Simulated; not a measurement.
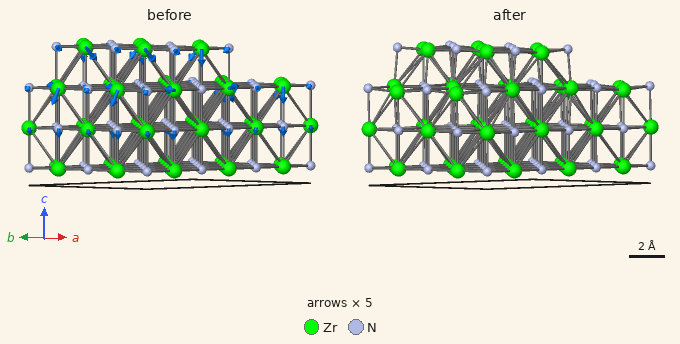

The structure of a slab of composition ZrN (cut from the Fm-3m phase) before (left) and after (right) a constrained relaxation, at one scale. The blue arrows give the displacements, magnified 5 times.

The picture is a ball-and-stick view of the 1 × 2 repeat of the cell, outlined in the plane, without the vacuum (origin shifted), seen from a free direction.

Case: stripe over 1.5 of 3 cells, two steps. 12 atoms are held fixed.

Method: DFT PBE, scalar-relativistic, plane waves, PAW.

Input file:
```yaml
crystal:
  lattice:
    - [13.7842415655, 0.0, 0.0]
    - [0.0, 4.5947471885, 0.0]
    - [0.0, 0.0, 18.8921207828]
  atoms:
    - { symbol: Zr, position: [0.1666666667, 0.0, 0.0793981797] }
    - { symbol: "N", position: [0.0, 0.0, 0.0793981797] }
    - { symbol: Zr, position: [0.1666666667, 0.5, 0.2010030339] }
    - { symbol: "N", position: [0.0, 0.5, 0.2010030339] }
    - { symbol: Zr, position: [0.0, 0.0, 0.2010030339] }
    - { symbol: "N", position: [0.1666666667, 0.0, 0.2010030339] }
    - { symbol: Zr, position: [0.0, 0.5, 0.0793981797] }
    - { symbol: "N", position: [0.1666666667, 0.5, 0.0793981797] }
    - { symbol: Zr, position: [0.5, 0.0, 0.0793981797] }
    - { symbol: "N", position: [0.3333333333, 0.0, 0.0793981797] }
    - { symbol: Zr, position: [0.5, 0.5, 0.2010030339] }
    - { symbol: "N", position: [0.3333333333, 0.5, 0.2010030339] }
    - { symbol: Zr, position: [0.3333333333, 0.0, 0.2010030339] }
    - { symbol: "N", position: [0.5, 0.0, 0.2010030339] }
    - { symbol: Zr, position: [0.3333333333, 0.5, 0.0793981797] }
    - { symbol: "N", position: [0.5, 0.5, 0.0793981797] }
    - { symbol: Zr, position: [0.8333333333, 0.0, 0.0793981797] }
    - { symbol: "N", position: [0.6666666667, 0.0, 0.0793981797] }
    - { symbol: Zr, position: [0.8333333333, 0.5, 0.2010030339] }
    - { symbol: "N", position: [0.6666666667, 0.5, 0.2010030339] }
    - { symbol: Zr, position: [0.6666666667, 0.0, 0.2010030339] }
    - { symbol: "N", position: [0.8333333333, 0.0, 0.2010030339] }
    - { symbol: Zr, position: [0.6666666667, 0.5, 0.0793981797] }
    - { symbol: "N", position: [0.8333333333, 0.5, 0.0793981797] }
    - { symbol: Zr, position: [0.1666666667, 0.0, 0.3226078882] }
    - { symbol: "N", position: [0.0, 0.0, 0.3226078882] }
    - { symbol: Zr, position: [0.0, 0.5, 0.3226078882] }
    - { symbol: "N", position: [0.1666666667, 0.5, 0.3226078882] }
    - { symbol: Zr, position: [0.5, 0.0, 0.3226078882] }
    - { symbol: "N", position: [0.3333333333, 0.0, 0.3226078882] }
    - { symbol: Zr, position: [0.3333333333, 0.5, 0.3226078882] }
    - { symbol: "N", position: [0.5, 0.5, 0.3226078882] }
    - { symbol: Zr, position: [0.8333333333, 0.0, 0.3226078882] }
    - { symbol: "N", position: [0.6666666667, 0.0, 0.3226078882] }
    - { symbol: Zr, position: [0.6666666667, 0.5, 0.3226078882] }
    - { symbol: "N", position: [0.8333333333, 0.5, 0.3226078882] }
    - { symbol: Zr, position: [0.1666666667, 0.5, 0.4442127424] }
    - { symbol: "N", position: [0.0, 0.5, 0.4442127424] }
    - { symbol: Zr, position: [0.0, 0.0, 0.4442127424] }
    - { symbol: "N", position: [0.1666666667, 0.0, 0.4442127424] }
    - { symbol: "N", position: [0.3333333333, 0.5, 0.4442127424] }
    - { symbol: Zr, position: [0.3333333333, 0.0, 0.4442127424] }
basis:
  ecutwfc: 420
kpoints:
  mp_grid: { grid: [3, 8, 1] }
hamiltonian:
  xc: pbe
scf:
  occupations: { method: gaussian, width: 0.1 }
output:
  forces: true
  eigenvalues: true
  write_density: true
  write_potential: true
  elf: true
  volumetric_format: npy
relax:
  adjacent_minimum: "off"
  f_tol: 0.02
  max_steps: 45
  constraints: [{ sites: [0, 1, 6, 7, 8, 9, 14, 15, 16, 17, 22, 23] }]
efield:
  axis: 3
  dipole_correction: true
  ramp_width: 0.04
```

Run as
```bash
dft run input.yaml --threads 4 --pin off --max-ram 11264MiB --backend cpu --events-out ev --progress --plain --runs-dir out
```

Describe what moved and what it gained.

Answer. The energy falls by 1.624 eV per cell of the calculation in 6 geometry steps. Largest force component left free by the constraints: 1.6 eV/Å at the start, 0.0095 eV/Å at the end. The largest moves, 0.24 Å, are those of Zr39 and Zr42. Zr42 goes at 50° to the normal (−c side). Largest moves by element: Zr 0.24 Å, N 0.14 Å. The lattice vectors keep their values. Among the contacts that change: Zr29–Zr42 3.249 → 3.488 Å, N28–Zr37 2.297 → 2.116 Å, Zr25–Zr39 3.249 → 3.074 Å, N28–Zr31 2.297 → 2.470 Å. Bond angles that change, for instance: Zr29–N30–Zr42 90.0° → 101.4°, Zr29–N34–Zr33 180.0° → 169.2°, Zr5–N6–Zr13 180.0° → 171.4°. The run took 9.9 min on 4 threads of Intel(R) Xeon(R) Platinum 8375C CPU @ 2.90GHz (Ice Lake) (shared host), peak memory 5.5 GiB.

Limits of the set-up: the cell has an odd number of electrons but was run without spin polarisation.
